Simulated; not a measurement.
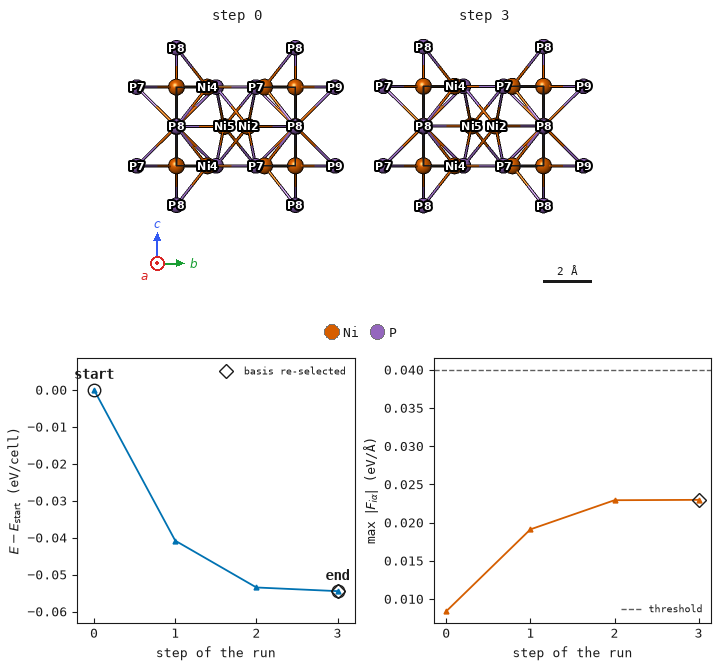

First and last geometry of a relaxation of solid Ni₂P (set up in P-62m) (coarse preliminary run), with the history of the run. Style: ball-and-stick. Shown: the cell of the calculation, along the a axis.

Theory: DFT PBE, scalar-relativistic, plane waves, PAW. Set-up: plane-wave cutoff 420 eV; k-point mesh 3 × 3 × 6; occupations gaussian; smearing width 0.1 eV; no spin polarisation; cell and atoms relaxed; force threshold 0.04 eV/Å; at most 70 steps.

What do the curves and the structures tell?

It converged. The largest moves relative to the cell, 0.007 Å, are those of Ni atoms. P stays in place. Cell: a = b 5.820 → 5.874 Å (+0.9 %), c 3.336 → 3.369 Å (+1.0 %). Volume +2.9 %. Some distances before and after: Ni–P 2.438 → 2.463 Å, Ni–P 2.251 → 2.274 Å, Ni–P 2.185 → 2.205 Å, Ni–P 2.326 → 2.341 Å. The space group stays P-62m (No. 189). The energy falls by 54.5 meV per cell of the calculation in 2 accepted moves (3 points after the start). The largest force component goes from 0.0084 to 0.023 eV/Å. Pressure: 6.16 GPa at the start and 0.13 GPa at the end. At 1 point the geometry stayed and the basis and grid were re-selected for the new cell (energy shift of 1.0 meV per cell of the calculation at most each time). The run took 42 s on 1 thread of Arm Neoverse V1, on a shared host, peak memory 0.37 GiB.

| step | E − E(0), meV/atom | largest force component, eV/Å | pressure, GPa | volume, Å³/atom | note |
| --- | --- | --- | --- | --- | --- |
| 0 | 0.00 | 0.0084 | 6.16 | 10.871 |  |
| 1 | -4.53 | 0.0191 | 2.91 | 11.034 |  |
| 2 | -5.94 | 0.0229 | 0.13 | 11.187 |  |
| 3 | -6.05 | 0.0230 | 0.13 | 11.187 | same geometry, new basis |
